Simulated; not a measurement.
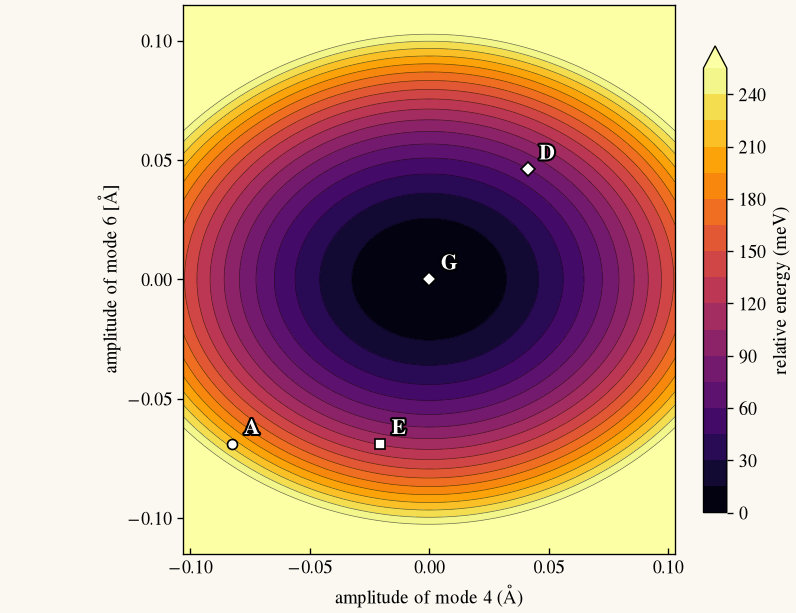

Ir (Fm-3m, No. 225; 2 atoms in the cell). The energy is mapped over two normal modes frozen in (zone-centre modes of the 2-atom cell of this scan, which folds in the wave vector (0, 1/2, 1/2) of the primitive cell). The first coordinate is: amplitude of mode 4 (142 cm⁻¹), largest displacement; the second: amplitude of mode 6 (179 cm⁻¹), largest displacement. Nothing is relaxed (the cell and all other modes fixed). The scan uses an 11 × 11 grid; 36 points were computed and 85 follow by symmetry. Points are written as (first, second). All energies are given in meV per cell relative to the lowest grid point. Method: DFT PBE, scalar-relativistic, plane waves, PAW. Settings: cutoff 420 eV, k-mesh 16×16×12 in the order of the run's cell vectors, gaussian smearing 0.15 eV, no spin polarisation.

The picture shows filled contours, one colour for all values above the top of the scale, lettered points. Between grid points the surface is interpolated.

Is A the lowest point of the computed grid?

No. A lies 218 meV above the lowest grid point, which is at (0.000 Å, 0.000 Å).

What kind of point is each of A, D, E, G: minimum, saddle, maximum or slope?

A: on a slope; D: on a slope; E: on a slope; G: minimum. (In these two coordinates alone; a stationary point may lie a little off the grid point.)

Rank the lettered points by energy, lowest first.

G (0 meV), D (74 meV), E (119 meV), A (218 meV).

PAW datasets: the set soft_1.

The run behind this (2 atoms in its input) took 12 min on 2 threads of Arm Neoverse N1. Command: `dft run input.yaml --threads 2 --pin off --max-ram 4096MiB --backend cpu --events-out ev --progress --plain --runs-dir out`. The host was shared, so the time is rough. The program was a development build.
